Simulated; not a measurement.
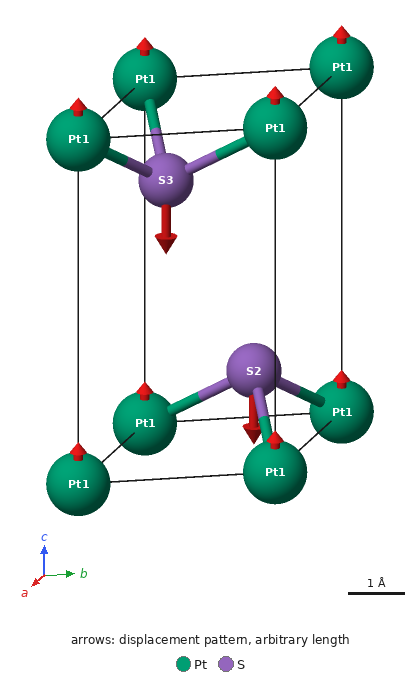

One vibrational mode of crystalline PtS2 at the zone centre. Displacements are drawn as red arrows; their common scale and sign are arbitrary. The picture is a ball-and-stick view of the cell of the calculation, seen slightly off an axis.

All numbers below come from DFT PBE, scalar-relativistic, plane waves, PAW. Set-up: plane-wave cutoff 420 eV; k-point mesh 12 × 12 × 4; occupations fixed; no spin polarisation.

Frequencies are those without the non-analytic (LO–TO) term.

**What mode is this, and where does it lie in the spectrum?**

This is the A₂u mode at 317 cm⁻¹, optical level 3 of 4, counted from below, infrared-active by symmetry. The S sublattice moves against the Pt sublattice, along c; the kinetic energy is shared as S 75 %, Pt 25 %.

Limits of the set-up: without a dispersion correction the spacing of layers or molecules that only dispersion holds together is unreliable.

Time and hardware: the PBE phonon run behind this took 6.2 min on one thread of Arm Neoverse V2, with a peak memory of 1.1 GiB. Launch command: `dft run input.yaml --threads 1 --pin off --max-ram 2560MiB --backend cpu --events-out ev --progress --plain --runs-dir out`. The host was shared, and the program was a development build.
